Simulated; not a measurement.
TaC: single-point calculation (part 2 of 2)

TaC (slab, 24 atoms in the cell); DFT PBE+D3(BJ), scalar-relativistic, plane waves, PAW, no spin polarisation; cutoff 420 eV, 3×3×1 k-mesh, Gaussian smearing of 0.1 eV. The structure derives from an entry of the Crystallography Open Database. It belongs to a series of runs on one base structure; here: the slab at its places in the relaxed adsorbed structure.

Geometry of the input (Å; fractional positions):
```
6.2855  0.0000  0.0000
0.0000  6.2855  0.0000
0.0000  0.0000  22.4445
Ta 0.2500  0.2500  0.3564
Ta 0.2500  0.7500  0.3564
Ta 0.7500  0.2500  0.3564
Ta 0.7500  0.7500  0.3564
C  0.5000  0.5000  0.3564
C  0.5000  0.0000  0.3564
C  0.0000  0.5000  0.3564
C  0.0000  0.0000  0.3564
Ta 0.5057  0.4942  0.4529
Ta 0.5060  0.0060  0.4530
Ta -0.0057  0.4942  0.4529
Ta -0.0058  0.0059  0.4530
C  0.7501  0.7502  0.4512
C  0.7500  0.2502  0.4507
C  0.2501  0.7502  0.4515
C  0.2500  0.2498  0.4513
Ta 0.7502  0.7492  0.5452
Ta 0.7499  0.2519  0.5476
Ta 0.2502  0.7484  0.5455
Ta 0.2500  0.2491  0.5454
C  0.0016  -0.0021  0.5552
C  0.0016  0.5010  0.5546
C  0.4985  -0.0021  0.5552
C  0.4985  0.5010  0.5547
```

Log, continued
```
  k-point 0: bands = ["-65.1494", "-65.1139", "-65.1106", "-65.0836", "-64.9593", "-64.9074", "-64.8887", "-64.8799", "-64.8452", "-64.8379", "-64.8377", "-64.8205", "-32.0455", "-32.0388", "-31.9651", "-31.9080", "-31.9079", "-31.8775", "-31.8774", "-31.8169", "-31.7757", "-31.7477", "-31.7227", "-31.7073", "-31.7072", "-31.6785", "-31.6784", "-31.5932", "-31.4968", "-31.4968", "-31.4630", "-31.4625", "-31.4557", "-31.4280", "-31.3958", "-31.3955", "-31.3762", "-31.3570", "-31.3564", "-31.3019", "-31.2999", "-31.2896", "-31.2522", "-31.2521", "-31.1972", "-31.1958", "-31.1862", "-31.1855", "-10.5672", "-8.9899", "-8.8867", "-8.6889", "-8.2165", "-7.6860", "-7.6487", "-7.5276", "-7.0238", "-7.0234", "-6.0488", "-6.0486", "-4.3456", "-4.3453", "-4.1899", "-4.1790", "-3.0531", "-3.0457", "-1.9671", "-1.9668", "-1.6565", "-1.4416", "-1.4289", "-1.4080", "-1.4078", "-1.2117", "-1.2105", "-0.8224", "-0.8221", "-0.7983", "-0.7971", "-0.7600", "-0.7390", "-0.7160", "-0.6333", "-0.5992", "-0.4773", "-0.4751", "0.6951", "0.6962", "0.8232", "0.9447", "0.9449", "1.1829", "1.1834", "1.5411", "1.5412", "1.9423", "1.9423", "2.1405", "2.7311", "3.1779", "3.1790", "3.4851", "3.9608", "3.9608", "4.3760", "4.4063", "4.5672", "4.6515", "4.6526", "4.9348", "4.9500", "5.1219", "5.1220", "5.5314", "5.5329", "5.8107", "5.8317", "5.9968", "6.2139", "6.2162", "6.3491", "6.4203", "6.4238", "6.4935", "6.4961", "6.5679"]
  k-point 1: bands = ["-65.1479", "-65.1151", "-65.1089", "-65.0855", "-64.9582", "-64.9047", "-64.8911", "-64.8817", "-64.8444", "-64.8383", "-64.8342", "-64.8242", "-32.0057", "-31.9835", "-31.9482", "-31.9159", "-31.8753", "-31.8592", "-31.8433", "-31.7906", "-31.7688", "-31.7417", "-31.7214", "-31.7211", "-31.6880", "-31.6476", "-31.6162", "-31.5661", "-31.5523", "-31.5132", "-31.4898", "-31.4748", "-31.4734", "-31.4483", "-31.4214", "-31.4185", "-31.4011", "-31.3719", "-31.3455", "-31.3242", "-31.3169", "-31.3054", "-31.2757", "-31.2687", "-31.2315", "-31.2200", "-31.1932", "-31.1836", "-10.0775", "-8.8462", "-8.6755", "-8.4427", "-8.2506", "-8.0180", "-7.9372", "-7.4152", "-7.3344", "-7.2140", "-7.0905", "-6.4895", "-3.7938", "-3.5931", "-3.5384", "-3.0057", "-2.4790", "-2.3331", "-2.2628", "-1.8941", "-1.7711", "-1.6919", "-1.4810", "-1.4501", "-1.4337", "-1.1601", "-1.0923", "-1.0022", "-0.8627", "-0.6678", "-0.6318", "-0.5656", "-0.4984", "-0.3209", "-0.2880", "-0.1938", "-0.1671", "-0.1423", "-0.0767", "-0.0666", "0.0585", "0.2172", "0.3461", "0.5530", "0.5753", "0.7956", "0.9361", "1.4209", "1.4458", "2.3745", "2.8380", "2.9204", "3.4327", "3.6167", "3.6537", "3.7462", "3.8771", "4.1109", "4.2110", "4.3193", "4.3489", "4.5848", "4.6334", "4.6503", "5.0109", "5.2129", "5.6269", "5.8498", "5.9446", "6.0134", "6.0457", "6.2682", "6.2811", "6.4472", "6.5249", "6.6824", "6.7663", "7.0484"]
  k-point 2: bands = ["-65.1481", "-65.1127", "-65.1114", "-65.0853", "-64.9581", "-64.9055", "-64.8888", "-64.8832", "-64.8442", "-64.8387", "-64.8340", "-64.8242", "-32.0056", "-31.9833", "-31.9484", "-31.9159", "-31.8754", "-31.8592", "-31.8432", "-31.7907", "-31.7689", "-31.7410", "-31.7221", "-31.7205", "-31.6888", "-31.6476", "-31.6161", "-31.5657", "-31.5523", "-31.5129", "-31.4899", "-31.4744", "-31.4735", "-31.4481", "-31.4215", "-31.4186", "-31.4011", "-31.3722", "-31.3450", "-31.3242", "-31.3170", "-31.3056", "-31.2761", "-31.2688", "-31.2317", "-31.2201", "-31.1911", "-31.1850", "-10.0775", "-8.8462", "-8.6755", "-8.4428", "-8.2503", "-8.0182", "-7.9371", "-7.4155", "-7.3328", "-7.2172", "-7.0881", "-6.4900", "-3.7941", "-3.5930", "-3.5382", "-3.0056", "-2.4788", "-2.3332", "-2.2628", "-1.8945", "-1.7707", "-1.6920", "-1.4806", "-1.4497", "-1.4346", "-1.1600", "-1.0924", "-1.0014", "-0.8634", "-0.6677", "-0.6311", "-0.5676", "-0.4983", "-0.3219", "-0.2881", "-0.1938", "-0.1655", "-0.1423", "-0.0751", "-0.0666", "0.0574", "0.2168", "0.3467", "0.5529", "0.5752", "0.7952", "0.9359", "1.4211", "1.4446", "2.3756", "2.8360", "2.9224", "3.4328", "3.6171", "3.6538", "3.7482", "3.8762", "4.1118", "4.2103", "4.3191", "4.3492", "4.5837", "4.6311", "4.6511", "5.0107", "5.2124", "5.6270", "5.8489", "5.9455", "6.0127", "6.0452", "6.2661", "6.2814", "6.4472", "6.5265", "6.6832", "6.7658", "7.0484"]
  k-point 4: bands = ["-65.1466", "-65.1132", "-65.1103", "-65.0873", "-64.9571", "-64.9014", "-64.8912", "-64.8860", "-64.8428", "-64.8358", "-64.8352", "-64.8272", "-31.9634", "-31.9484", "-31.9321", "-31.9040", "-31.8327", "-31.8189", "-31.7854", "-31.7779", "-31.7372", "-31.7364", "-31.7160", "-31.7076", "-31.6463", "-31.6403", "-31.6025", "-31.5920", "-31.5655", "-31.5556", "-31.5179", "-31.5162", "-31.4541", "-31.4529", "-31.4432", "-31.4381", "-31.4291", "-31.4028", "-31.3821", "-31.3709", "-31.3312", "-31.2970", "-31.2754", "-31.2735", "-31.2561", "-31.2305", "-31.2187", "-31.1997", "-9.6677", "-8.7786", "-8.7046", "-8.5631", "-8.1058", "-7.8831", "-7.7821", "-7.5092", "-7.4947", "-7.1063", "-7.0282", "-7.0225", "-3.3216", "-3.2924", "-3.0402", "-2.9949", "-2.8219", "-2.4943", "-2.1393", "-2.0567", "-1.9935", "-1.9041", "-1.4538", "-1.2412", "-1.2230", "-1.2205", "-1.0792", "-1.0423", "-1.0344", "-0.7096", "-0.6979", "-0.6608", "-0.6292", "-0.6159", "-0.4305", "-0.4189", "-0.2779", "-0.1905", "-0.0527", "0.0293", "0.0525", "0.0993", "0.3397", "0.3541", "0.4135", "0.5298", "0.7613", "0.8802", "1.6143", "2.3701", "2.4470", "2.4653", "3.5236", "3.9567", "4.1289", "4.3752", "4.3897", "4.5872", "4.6747", "4.7025", "4.8587", "5.0578", "5.0954", "5.1475", "5.3250", "5.3338", "5.6475", "5.6962", "5.9463", "5.9687", "6.0518", "6.0600", "6.1200", "6.1694", "6.2417", "6.5503", "6.5981", "6.7819"]
```

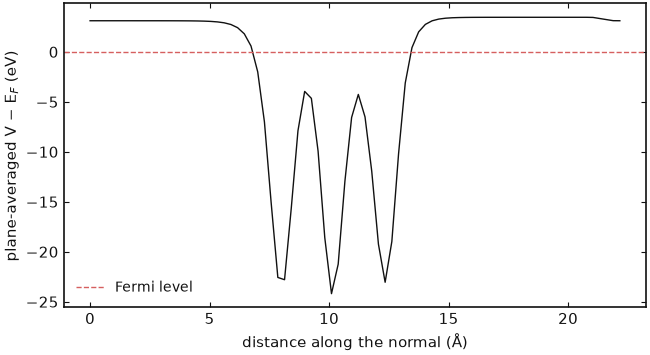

**Figure 1.** Plane average of the electrostatic potential energy of an electron across the cell, from the Fermi level. The vacuum level lies 3.46 eV above the Fermi level on the upper side and 3.11 eV on the lower.

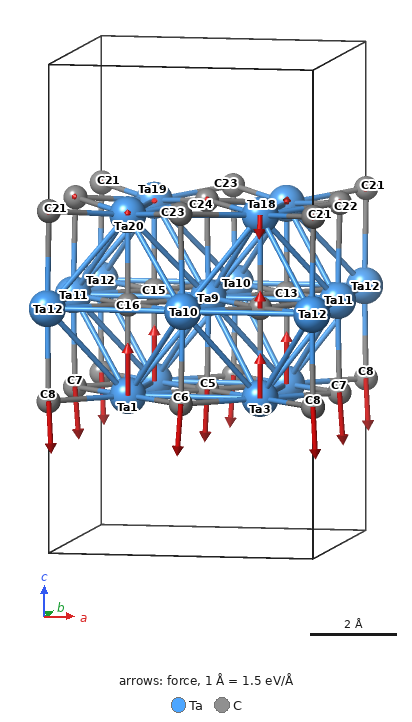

**Figure 2.** Forces on the atoms as red arrows (ball-and-stick view of the cell of the calculation, with the vacuum cut short, seen slightly off an axis; atoms are numbered from 1 in the order of the input); the smallest are left out. The largest act on Ta2 (2.00 eV/Å); Ta1 (1.88 eV/Å); C5, C7 (1.87 eV/Å); Ta4 (1.86 eV/Å), among others. The geometry is not a stationary point of this energy.

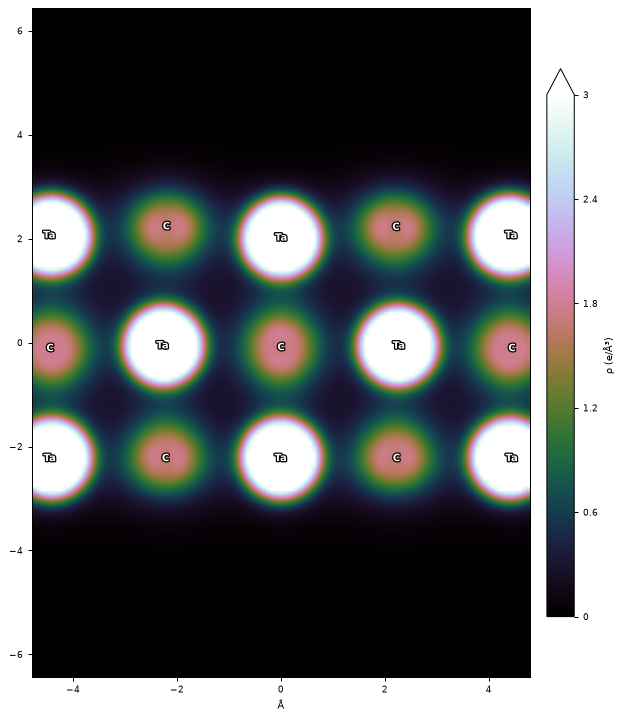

**Figure 3.** Valence charge density (pseudo) on the (110) plane of the calculation cell, a cut from vacuum to vacuum. The section cuts through Ta and C sites. Ta–C (2.11 Å): ρ at the midpoint is about 0.75 e/Å³. Ta–Ta (3.03 Å): ρ at the midpoint is about 0.28 e/Å³. Ta–C (2.17 Å): ρ at the midpoint is about 0.66 e/Å³. Ta–C (2.21 Å): ρ at the midpoint is about 0.61 e/Å³. Ta–C (2.25 Å): the density is about 0.56 e/Å³ at the midpoint. The density dies away to nearly zero in the vacuum. Core electrons are frozen (PAW), so the fields are smoothed inside the atomic spheres.

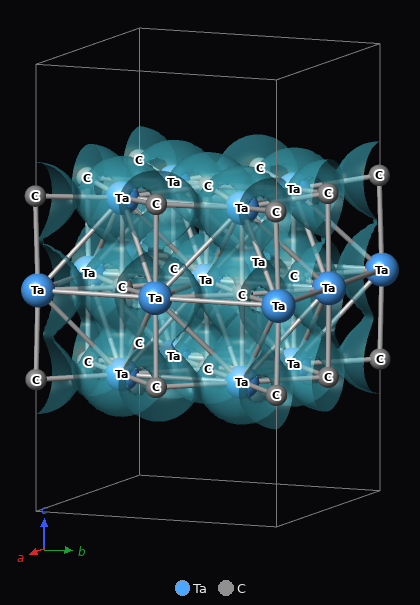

**Figure 4.** Isosurface of the valence pseudo-density at 0.5 e/Å³ (cyan), seen slightly off an axis. Sticks mark near contacts. At this value the density is joined into sheets; it holds about 75 % of the electrons treated as valence (semicore included). It is pinched off along the Ta–Ta (3.03 Å) contacts. On the grid the lowest density along these lines, outside the cores, is 0.73 e/Å³ (Ta–C, 2.11 Å), 0.28 e/Å³ (Ta–Ta, 3.03 Å), 0.64 e/Å³ (Ta–C, 2.17 Å) and 0.6 e/Å³ (Ta–C, 2.21 Å).

Timing: the PBE+D3(BJ) single point behind this (24 atoms in its input) needed 38 s of wall time on 4 threads of Intel Xeon at 2.5 GHz (Skylake/Cascade Lake), with a peak memory of 2.2 GiB. Command: `dft run input.yaml --threads 4 --pin off --max-ram 10240MiB --backend cpu --events-out ev --progress --plain --runs-dir out`. The host was shared, and the program was a development build.
